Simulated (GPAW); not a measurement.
# SiC (Moissanite 3C) (F-43m) in GPAW: reference runs

Aim: a first look at SiC (Moissanite 3C) with PBEsol, on the cell as given and on a disturbed one.

All numbers are computed with GPAW 26.7.0; they aren't measurements. Logs are shortened: lines on timing, memory, paths and dates and some standing lists are left out, and cuts for length are marked. The log counts tension as positive stress, the text compression.

**The experiment to reproduce.**

“Insight into the structural, elastic and electronic properties of a new orthorhombic 6O-SiC polytype”, 2020, pmc:7200658 quotes, for a bulk crystal of SiC: band gap 2.4 eV (indirect).

The results are compared with them further down.

## Step 1: Starting point

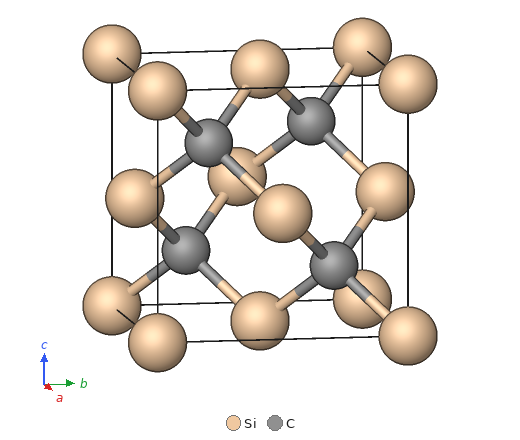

The structure, seen slightly off an axis (silicon light orange, carbon grey).

## Step 2: Single point, PBEsol

Contents of run.py:

```python
from ase import Atoms
from ase.dft.bandgap import bandgap
from ase.io import write
from ase.units import GPa
from gpaw import GPAW, PW, setup_paths

setup_paths.insert(0, '.')

atoms = Atoms(['Si', 'C'],
              cell=[[0.0, 2.179, 2.179],
                    [2.179, 0.0, 2.179],
                    [2.179, 2.179, 0.0]],
              scaled_positions=[[0.0, 0.0, 0.0],
                                [0.75, 0.75, 0.75]],
              pbc=True)

calc = GPAW(mode=PW(800),
            xc='PBEsol',
            kpts={'size': (10, 10, 10), 'gamma': True},
            occupations={'name': 'fermi-dirac', 'width': 0.05},
            nbands=11,
            convergence={'density': 1e-05, 'energy': 1e-05},
            maxiter=150,
            txt='gpaw.txt')
atoms.calc = calc
energy = atoms.get_potential_energy()
forces = atoms.get_forces()
stress = atoms.get_stress()
calc.write('gs.gpw')
write('result.traj', atoms)
print(f'Energy: {energy:.6f} eV')
print('Forces (eV/A):')
print(forces.round(4))
print('Stress (GPa):', (stress / GPa).round(3))
print('Fermi level:', round(calc.get_fermi_level(), 4), 'eV')
print(f'Gap: {bandgap(calc)[0]:.4f} eV, direct: {bandgap(calc, direct=True)[0]:.4f} eV')
```

Potentials or basis: PAW data sets generated in the run's folder for this functional, pw.

Launch:

```bash
gpaw-setup -f PBEsol C Si
OMP_NUM_THREADS=1 python run.py
```

gpaw.txt:

```text
__  _  _
 | _ |_)|_||  |
 |__||  | ||/\| - 26.7.0

Input parameters:
  mode=PW(ecut=800.0),
  convergence={'density': 1e-05, 'energy': 1e-05},
  kpts=MonkhorstPack(size=(10, 10, 10), gamma=True),
  maxiter=150,
  nbands=11,
  occupations=Occupations(name='fermi-dirac', width=0.05),
  xc=XC(name='PBEsol')

Diagonalizing LCAO Hamiltonian
Converting LCAO to pw mode

                 C

       Si

Atoms  # Å, Bohr magnetons
|   | symbol |        x |        y |        z |    initial magnetic moments |
|---|--------|----------|----------|----------|-----------------------------|
| 0 |     Si | 0.000000 | 0.000000 | 0.000000 | ( 0.0000,  0.0000,  0.0000) |
| 1 |      C | 3.268500 | 3.268500 | 3.268500 | ( 0.0000,  0.0000,  0.0000) |

Unit cell  # Å
| periodic |        x |        y |        z |  lengths |    angles |
|----------|----------|----------|----------|----------|-----------|
|      yes | 0.000000 | 2.179000 | 2.179000 | 3.081571 | 60.000000 |
|      yes | 2.179000 | 0.000000 | 2.179000 | 3.081571 | 60.000000 |
|      yes | 2.179000 | 2.179000 | 0.000000 | 3.081571 | 60.000000 |

Number of symmetries: 24
Symmetry operations  # r_c * U_cc + t_c -> r_c
|    | kind |            matrix            |
|----|------|------------------------------|
|  0 |  E   |  1, 0, 0,  0, 1, 0,  0, 0, 1 |
|  1 |  σ   |  1, 0, 0,  0, 0, 1,  0, 1, 0 |
|  2 |  σ   |  1, 0,-1,  0, 1,-1,  0, 0,-1 |
|  3 |  C3  |  1, 0,-1,  0, 0,-1,  0, 1,-1 |
|  4 |  C3  |  1,-1, 0,  0,-1, 1,  0,-1, 0 |
|  5 |  σ   |  1,-1, 0,  0,-1, 0,  0,-1, 1 |
|  6 |  σ   |  0, 1, 0,  1, 0, 0,  0, 0, 1 |
|  7 |  C3  |  0, 1, 0,  0, 0, 1,  1, 0, 0 |
|  8 |  C2  |  0, 1,-1,  1, 0,-1,  0, 0,-1 |
|  9 |  S4  |  0, 1,-1,  0, 0,-1,  1, 0,-1 |
| 10 |  C3  |  0, 0, 1,  1, 0, 0,  0, 1, 0 |
| 11 |  σ   |  0, 0, 1,  0, 1, 0,  1, 0, 0 |
| 12 |  S4  |  0, 0,-1,  1, 0,-1,  0, 1,-1 |
| 13 |  C3  |  0, 0,-1,  0, 1,-1,  1, 0,-1 |
| 14 |  S4  |  0,-1, 1,  1,-1, 0,  0,-1, 0 |
| 15 |  C2  |  0,-1, 1,  0,-1, 0,  1,-1, 0 |
| 16 |  C3  |  0,-1, 0,  1,-1, 0,  0,-1, 1 |
| 17 |  S4  |  0,-1, 0,  0,-1, 1,  1,-1, 0 |
| 18 |  S4  | -1, 1, 0, -1, 0, 1, -1, 0, 0 |
| 19 |  C3  | -1, 1, 0, -1, 0, 0, -1, 0, 1 |
| 20 |  C3  | -1, 0, 1, -1, 1, 0, -1, 0, 0 |
| 21 |  S4  | -1, 0, 1, -1, 0, 0, -1, 1, 0 |
| 22 |  σ   | -1, 0, 0, -1, 1, 0, -1, 0, 1 |
| 23 |  C2  | -1, 0, 0, -1, 0, 1, -1, 1, 0 |

BZ-sampling:
  Number of BZ points: 1000
  Number of IBZ points: 47

  Monkhorst-Pack size: [10, 10, 10]
  Monkhorst-Pack shift: [0.05, 0.05, 0.05]

K-points  # in reciprocal-cell coordinates
|     |                                coordinates |     weight |
|-----|--------------------------------------------|------------|
|   0 | (  0.00000000,   0.00000000,   0.00000000) | 0.00100000 |
|   1 | (  0.10000000,   0.10000000,   0.00000000) | 0.00600000 |
|   2 | (  0.10000000,   0.10000000,   0.10000000) | 0.00800000 |
|   3 | (  0.20000000,   0.10000000,   0.10000000) | 0.01200000 |
|   4 | (  0.20000000,   0.20000000,   0.00000000) | 0.00600000 |
|   5 | (  0.20000000,   0.20000000,   0.10000000) | 0.02400000 |
|   6 | (  0.20000000,   0.20000000,   0.20000000) | 0.00800000 |
|   7 | (  0.30000000,   0.20000000,   0.10000000) | 0.02400000 |
|   8 | (  0.30000000,   0.20000000,   0.20000000) | 0.02400000 |
|   9 | (  0.30000000,   0.30000000,   0.00000000) | 0.00600000 |
| ... |                                            |            |
|  46 | (  0.50000000,   0.50000000,   0.50000000) | 0.00400000 |

Plane wave coefficients: 1090
Cutoff: 800.0 eV

Spin-components: 1 (collinear spins)
Bands:           11
Projectors:      10
Spin-degeneracy: 2
Datatype:        complex128

Parallelization:
  kpt:    1
  domain: 1
  band:   1

Density:
  Valence electrons: 8.0
  Components: 1
  Grid points: [21 21 21]
  Charge: 0.0  # |e|

Potential:
  Grid points: [21 21 21]

species:
  Si:
    name:    Silicon
    Z:       14.0
    valence: 4
    core:    10
    charge:  0.0  # [|e|]
    compensation charges:
      type: gauss
      rc: 0.33  # [Å]
      lmax: 2
    cutoffs:
      filter: 1.86  # [Å]
      core: 2.06  # [Å]
    projectors
    | kind |    occ | energy [eV] | rcut [Å] |
    |------|--------|-------------|----------|
    |   3s |  2.000 |     -10.768 |    1.058 |
    |   3p |  2.000 |      -4.057 |    1.058 |
    |    s |        |      16.444 |    1.058 |
    |    p |        |      23.155 |    1.058 |
    |    d |        |       0.000 |    1.058 |

    Using partial waves for Si as LCAO basis

  C:
    name:    Carbon
    Z:       6.0
    valence: 4
    core:    2
    charge:  0.0  # [|e|]
    compensation charges:
      type: gauss
      rc: 0.20  # [Å]
      lmax: 2
    cutoffs:
      filter: 1.14  # [Å]
      core: 1.14  # [Å]
    projectors
    | kind |    occ | energy [eV] | rcut [Å] |
    |------|--------|-------------|----------|
    |   2s |  2.000 |     -13.648 |    0.635 |
    |   2p |  2.000 |      -5.232 |    0.635 |
    |    s |        |      13.563 |    0.635 |
    |    p |        |      21.979 |    0.635 |
    |    d |        |       0.000 |    0.635 |

    Using partial waves for C as LCAO basis

Reference energy: -8894.658675  # eV

eigensolver:
  PPCG
  Converge bands: occupied
  niter=2

density mixing:
  MSR1-Mixer
  Pratt-step length: 0.05
  Maximum mixing coefficient: 0.75
  Old densities: 10
  SVD Regularization: 0.005
  Good broyden scale: 1.0
  Trust region scale: 1.0
  Backstep threshold: 4.0
  History deletion threshold: 6.0
  Fourier metric: weight=20.0, sigma=0.015

occupation numbers:
  Fermi-Dirac:
    width: 0.0500  # eV

poisson solver:
  ecut: 6400.0  # eV

xc functional:
[... 7 lines left out ...]

SCF iterations
|iter     | |      energy | eigst |  dens |
|---------|-|-------------|-------|-------|
|iter:   1| |  -17.484550 | -0.14 |       |
|iter:   2| |  -17.116809 | -2.42 | -0.57 |
|iter:   3| |  -15.862363 | -0.91 | -0.62 |
|iter:   4| |  -15.861268 | -2.95 | -1.33 |
|iter:   5| |  -15.862873 | -3.57 | -1.71 |
|iter:   6| |  -15.862932 | -5.50 | -2.69 |
|iter:   7| |  -15.862936c| -6.76 | -3.34 |
|iter:   8| |  -15.862936c| -7.98c| -4.20 |
|iter:   9| |  -15.862936c| -8.90c| -5.34c|

Converged in 9 steps
Energy contributions relative to reference atoms: (reference = -8894.658675)

Energy contributions:
  Kinetic:          16.513126
  Coulomb:         -14.008794
  Zero:             -0.013918
  External:          0.000000
  Xc:              -18.353350
  Entropy:          -0.000000
  Spinorbit:         0.000000
  ----------------------------
  Free energy:     -15.862936
  Extrapolated:    -15.862936

dipole moment: (-8.042204, -8.042204, -8.042204)  # |e|*Ang

Fermi level: 8.825
Eigenvalues  # (at kpt = [0.000, 0.000, 0.000])
| band index |      eig [eV] | occ [0-2] |
|------------|---------------|-----------|
|          0 |        -7.244 |     2.000 |
|          1 |         8.187 |     2.000 |
|          2 |         8.187 |     2.000 |
|          3 |         8.187 |     2.000 |
|          4 |        14.408 |     0.000 |
|          5 |        15.426 |     0.000 |
|          6 |        15.426 |     0.000 |
|          7 |        15.426 |     0.000 |
|          8 |        22.648 |     0.000 |
|          9 |        22.651 |     0.000 |
|         10 |        24.453 |     0.000 |

Gap: 1.237 eV
Transition (v -> c):
  (s=0, k=0, n=3, [0.00, 0.00, 0.00]) -> (s=0, k=41, n=4, [0.50, 0.50, 0.00])
Direct/indirect transitions are different
Direct gap: 4.450 eV
Transition at: (s=0, k=41, n=3, [0.50, 0.50, 0.00])

Forces  # eV/Ang
|        x |        y |       z |
|----------|----------|---------|
|  0.00000 | -0.00000 | 0.00000 |  # Si   0
| -0.00000 |  0.00000 | 0.00000 |  # C    1

Stress tensor  # eV/Ang^3
|         x |         y |         z |
|-----------|-----------|-----------|
| -0.006191 |  0.000000 |  0.000000 |
|  0.000000 | -0.006191 |  0.000000 |
|  0.000000 |  0.000000 | -0.006191 |

# Writing to gs.gpw (mode='')
```

It took 12 s on 1 thread of Arm Neoverse V2, shared host; peak memory 0.14 GiB.

What came out:

| Property | Result |
| --- | --- |
| Free energy | -15.8629 eV |
| Pressure | 1.0 GPa |
| Band gap on the k mesh | 1.24 eV, indirect (least direct gap 4.45 eV) |

## Step 3: Single point, PBEsol (atoms moved at random, drawn with an rms of 0.05 Å)

run.py, as its differences from that of step 2:

```diff
@@ -12,4 +12,4 @@
                     [2.179, 2.179, 0.0]],
-              scaled_positions=[[0.0, 0.0, 0.0],
-                                [0.75, 0.75, 0.75]],
+              scaled_positions=[[0.022997, -0.024471, -0.002805],
+                                [0.783053, 0.745, 0.741904]],
               pbc=True)
```

Potentials or basis: PAW data sets generated in the run's folder for this functional, pw.

Launch:

```bash
gpaw-setup -f PBEsol C Si
OMP_NUM_THREADS=1 python run.py
```

gpaw.txt:

```text
__  _  _
 | _ |_)|_||  |
 |__||  | ||/\| - 26.7.0

Input parameters:
  mode=PW(ecut=800.0),
  convergence={'density': 1e-05, 'energy': 1e-05},
  kpts=MonkhorstPack(size=(10, 10, 10), gamma=True),
  maxiter=150,
  nbands=11,
  occupations=Occupations(name='fermi-dirac', width=0.05),
  xc=XC(name='PBEsol')

Diagonalizing LCAO Hamiltonian
Converting LCAO to pw mode

                 C

       Si

Atoms  # Å, Bohr magnetons
|   | symbol |         x |        y |         z |    initial magnetic moments |
|---|--------|-----------|----------|-----------|-----------------------------|
| 0 |     Si | -0.059434 | 0.043998 | -0.003212 | ( 0.0000,  0.0000,  0.0000) |
| 1 |      C |  3.239964 | 3.322881 |  3.329627 | ( 0.0000,  0.0000,  0.0000) |

Unit cell  # Å
| periodic |        x |        y |        z |  lengths |    angles |
|----------|----------|----------|----------|----------|-----------|
|      yes | 0.000000 | 2.179000 | 2.179000 | 3.081571 | 60.000000 |
[... 159 lines left out ...]
  External:          0.000000
  Xc:              -18.377455
  Entropy:          -0.000000
  Spinorbit:         0.000000
  ----------------------------
  Free energy:     -15.811114
  Extrapolated:    -15.811114

dipole moment: (10.344435, 1.864003, 1.617789)  # |e|*Ang

Fermi level: 8.937
Eigenvalues  # (at kpt = [0.000, 0.000, 0.000])
| band index |      eig [eV] | occ [0-2] |
|------------|---------------|-----------|
|          0 |        -7.248 |     2.000 |
|          1 |         7.812 |     2.000 |
|          2 |         8.229 |     2.000 |
|          3 |         8.494 |     2.000 |
|          4 |        14.384 |     0.000 |
|          5 |        15.312 |     0.000 |
|          6 |        15.399 |     0.000 |
|          7 |        15.595 |     0.000 |
|          8 |        22.636 |     0.000 |
|          9 |        22.641 |     0.000 |
|         10 |        24.430 |     0.000 |

Gap: 0.915 eV
Transition (v -> c):
  (s=0, k=0, n=3, [0.00, 0.00, 0.00]) -> (s=0, k=457, n=4, [0.50, 0.00, 0.50])
Direct/indirect transitions are different
Direct gap: 4.288 eV
Transition at: (s=0, k=498, n=3, [0.50, 0.50, 0.00])

Forces  # eV/Ang
|        x |        y |        z |
|----------|----------|----------|
|  0.65182 |  0.34383 |  1.26554 |  # Si   0
| -0.65182 | -0.34383 | -1.26552 |  # C    1

Stress tensor  # eV/Ang^3
|         x |         y |         z |
|-----------|-----------|-----------|
| -0.011140 | -0.028327 | -0.008291 |
| -0.028327 | -0.012168 | -0.014698 |
| -0.008291 | -0.014698 | -0.007374 |

# Writing to gs.gpw (mode='')
```

stdout:

```text
Energy: -15.811114 eV
Forces (eV/A):
[[ 0.6518  0.3438  1.2655]
 [-0.6518 -0.3438 -1.2655]]
Stress (GPa): [-1.785 -1.95  -1.181 -2.355 -1.328 -4.539]
Fermi level: 8.9368 eV
Gap: 0.9147 eV, direct: 4.2878 eV
```

Wall time 1.8 min (1 thread of Arm Neoverse V2, shared host); peak memory 0.35 GiB.

What came out:

```
Free energy            : -15.8111 eV
Pressure               : 1.6 GPa
Largest force          : 1.464 eV/Å
Band gap on the k mesh : 0.91 eV, indirect (least direct gap 4.29 eV)
```

Forces in eV/Å, atoms in the order of the input:
```
Si   0.652  0.344  1.266
C   -0.652 -0.344 -1.266
```

Stress tensor (GPa, compression positive):
```
1.78 4.54 1.33
4.54 1.95 2.35
1.33 2.35 1.18
```

A k mesh can miss the band edges.

## Step 4: Comparison with measurements

Step 2. Measured gap of SiC: 2.4 eV (indirect; quoted in “Insight into the structural, elastic and electronic properties of a new orthorhombic 6O-SiC polytype”, 2020, pmc:7200658). This calculation gives 1.24 eV (-1.16 eV). The value is that of PBEsol on a finite k mesh, which can miss the band edges, without temperature or zero-point motion. Semilocal functionals fall short of measured gaps as a rule.
